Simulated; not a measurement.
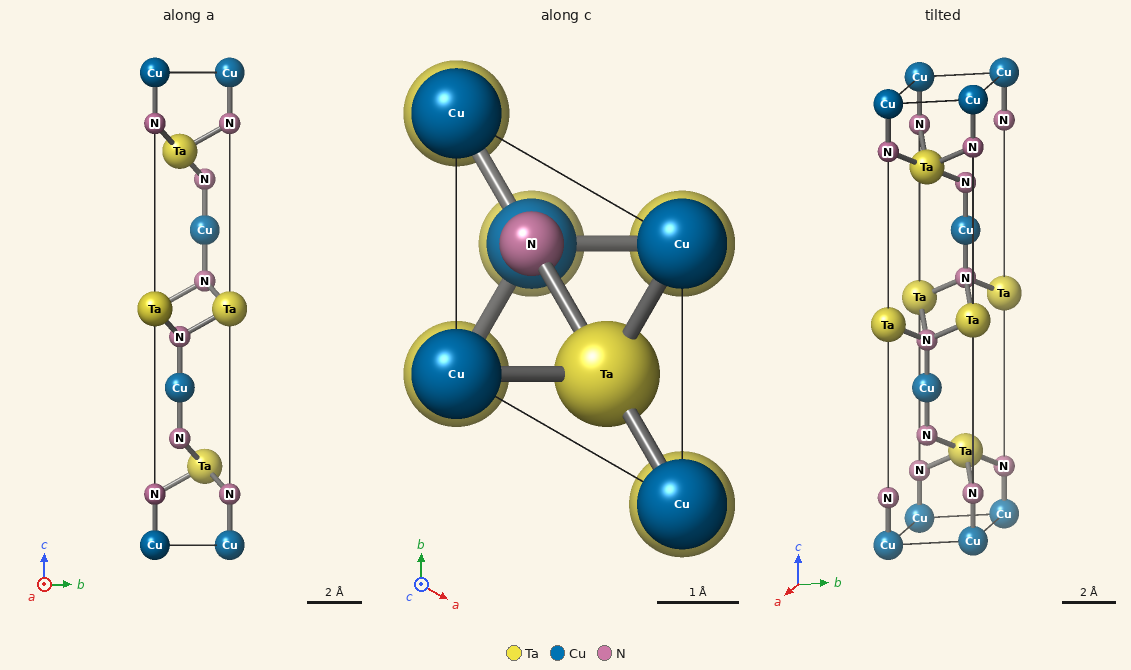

Structure drawing (ball-and-stick), viewed along the a axis, along the c axis and slightly off an axis. One conventional unit cell is framed, with atoms on its boundary repeated.

Edges and angles: a = 3.253 Å, b = 3.253 Å, c = 17.813 Å, α = 90.00°, β = 90.00°, γ = 120.00°.

Q: Find the formula by counting the atoms in the cell.

A: TaCuN2. The cell holds 3 Ta, 3 Cu, 6 N, counting shared atoms by their share.

Q: Lattice type?

A: Rhombohedral (trigonal R) lattice; the crystal system is trigonal.

Q: Give the coordination environment of N.

A: Three Ta and one Cu in a distorted tetrahedral arrangement (about 2.2 Å to Ta, 1.9 Å to Cu).

Q: What is the coordination of Cu?

A: Two N in a linear arrangement at about 1.9 Å. Not all metal-metal contacts are counted.

Its origin is a measured structure from the Crystallography Open Database. It was relaxed at fixed volume with the program, DFT r2SCAN, scalar-relativistic, plane waves, PAW.

At this level of theory the run's own cell isn't at rest (stretched, at -17 GPa), so its distances can differ from those at equilibrium, the more so the softer the solid.
